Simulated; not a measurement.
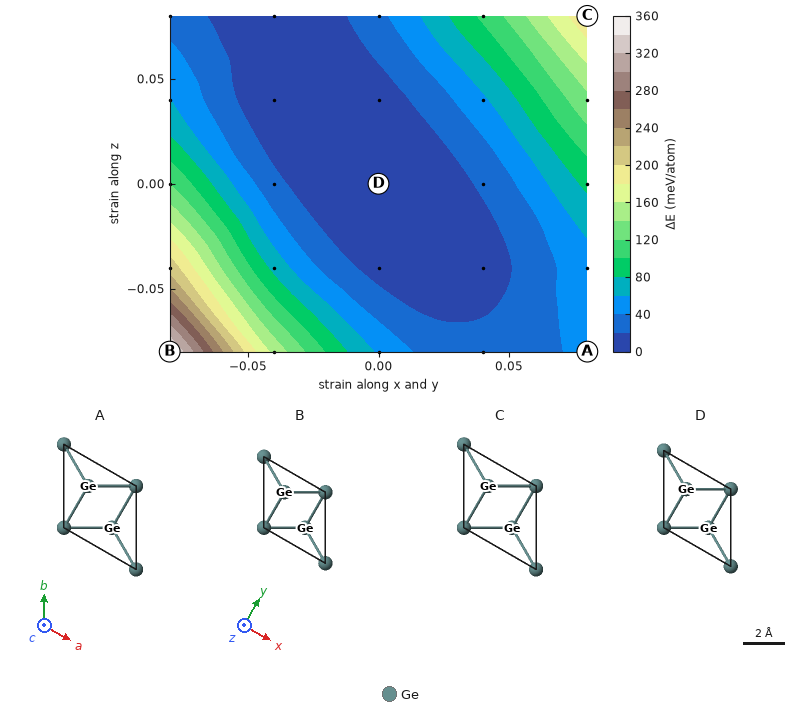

A scan of a crystal of Ge (P6_3/mmc): the cell is strained equally along x and y and separately along z, with the atoms kept at their fractional coordinates. x, y and z are the Cartesian axes of the input. The map is interpolated between the computed points (dots). The lettered frames are marked on it. Style: ball-and-stick. Shown: the cell of the calculation, along the c axis.

These are results of DFT PBEsol, scalar-relativistic, plane waves, PAW, not measurements. Set-up: plane-wave cutoff 420 eV; k-point mesh 12 × 12 × 8; occupations gaussian; smearing width 0.15 eV; no spin polarisation. Energies (free energies at the smearing named) are counted from the relaxed crystal.

Where is the lowest point of the map, and what else does it tell?

Answer. In pairs of (strain along x and y; strain along z): the lowest computed point lies at (0.000, 0.000) (0 meV/atom), the highest at (−0.080, −0.080) (345 meV/atom). The valley is tilted: raising the in-plane strain is made harder by raising the strain along z. Over the ranges scanned the energy rises more along the first axis, the in-plane strain. The pressure runs from −10.1 GPa at (0.080, 0.080) to 32.4 GPa at (−0.080, −0.080). The frames lie at A (0.080, −0.080): 44 meV/atom, B (−0.080, −0.080): 345 meV/atom, C (0.080, 0.080): 197 meV/atom, D (0.000, 0.000): 0 meV/atom.

Cost: 25 of the runs behind this (PBEsol single point; inputs of 4 atoms) took 3.6 to 6.9 s of wall time each (median 4.3 s), on 2 threads of Intel Xeon Platinum 8488C (Sapphire Rapids). Launch command: `dft run input.yaml --threads 2 --pin off --max-ram 5120MiB --backend cpu --events-out ev --progress --plain --runs-dir out`. The hosts were shared, and the program was a development build.
